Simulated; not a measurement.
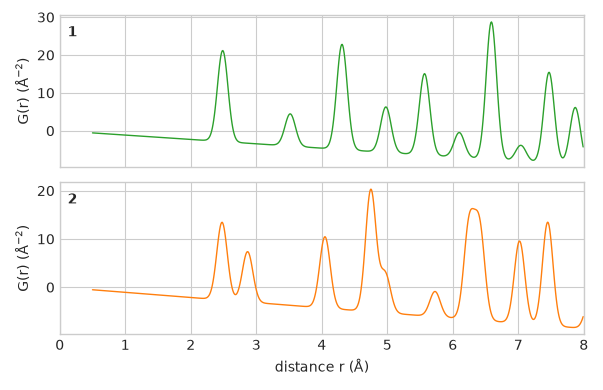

Each curve is a calculated X-ray PDF: distances of the static structure, each pair weighted by the product of the atomic numbers (X-ray weights at Q = 0), broadened by Gaussians with σ = 0.08 Å. No termination ripples are included.

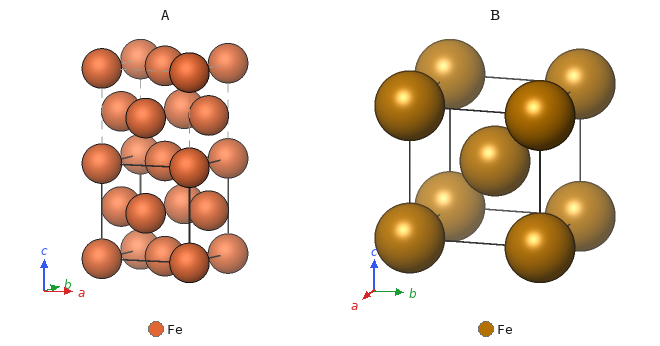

Candidate polymorphs:

A. Fe, a = 3.521 Å, b = 3.521 Å, c = 3.521 Å, α = 90.00°, β = 90.00°, γ = 90.00°, Fm-3m

B. Fe, a = 2.867 Å, b = 2.867 Å, c = 2.867 Å, α = 90.00°, β = 90.00°, γ = 90.00°, Im-3m

All cells are input geometries of electronic-structure calculations (not necessarily at equilibrium).

> Match each curve to its structure.

curve 1 is A (Fe, first clear peaks at 2.49 Å (Fe–Fe) and 3.52 Å (Fe–Fe)); curve 2 is B (Fe, first clear peaks at 2.48 Å (Fe–Fe) and 2.87 Å (Fe–Fe)).

Timing: of two timed runs behind this (inputs of 2 atoms), the shorter needed 6.9 s of wall time and the longer 17 s, on 2 threads (processor not recorded). The program was a development build.
